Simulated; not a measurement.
Here is a crystal structure:

```
CELL_PARAMETERS angstrom
4.17698 0.00000 0.00000
0.00000 4.17698 0.00000
0.00000 0.00000 5.90714
ATOMIC_POSITIONS crystal
In 0.50000 0.00000 0.25635
In 0.00000 0.50000 0.74365
P 0.00000 0.00000 0.00000
P 0.50000 0.50000 0.50000
```

**Describe what this structure looks like.**

The structure is one of InP. The structure has P-4m2 (No. 115) symmetry and a primitive tetragonal lattice. Counting shared atoms by their share gives 2 In, 2 P, or 4 atoms. Each In atom has four P in a tetrahedral arrangement at 2.54 to 2.58 Å around it. P sits among four In in a tetrahedral arrangement at 2.54 to 2.58 Å. The bonds build a three-dimensional framework.

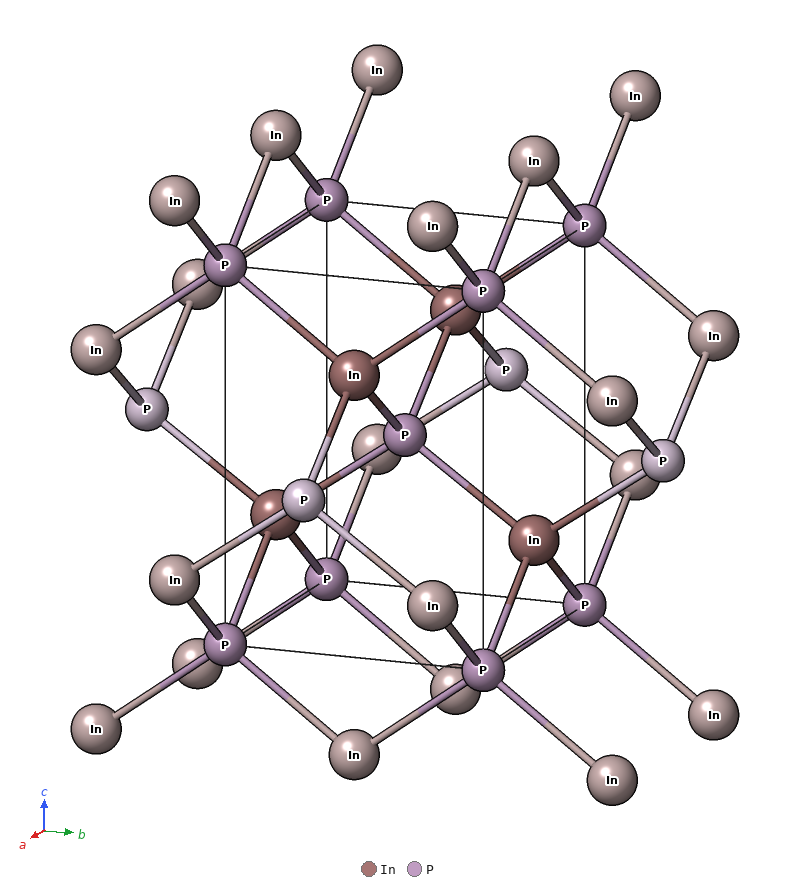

The image is a ball-and-stick drawing of a crystal, viewed slightly off an axis. The edges of the conventional unit cell are marked. Bonded neighbours in the next cells are drawn too, in fainter colours. Colours: indium brown, phosphorus pink.

The initial geometry was a structure as deposited in the Crystallography Open Database. The cell was then strained or its atoms displaced on purpose. It was run through an electronic-structure code as a DFT input.

Run time: the r2SCAN single point behind this (4 atoms in its input) took 24 s of wall time on 2 threads of Intel Xeon at 2.5 GHz (Skylake/Cascade Lake), with a peak memory of 0.58 GiB. The command was `dft run input.yaml --threads 2 --pin off --max-ram 5120MiB --backend cpu --events-out ev --progress --plain --runs-dir out`. The host was shared with other jobs. The program was a development build.
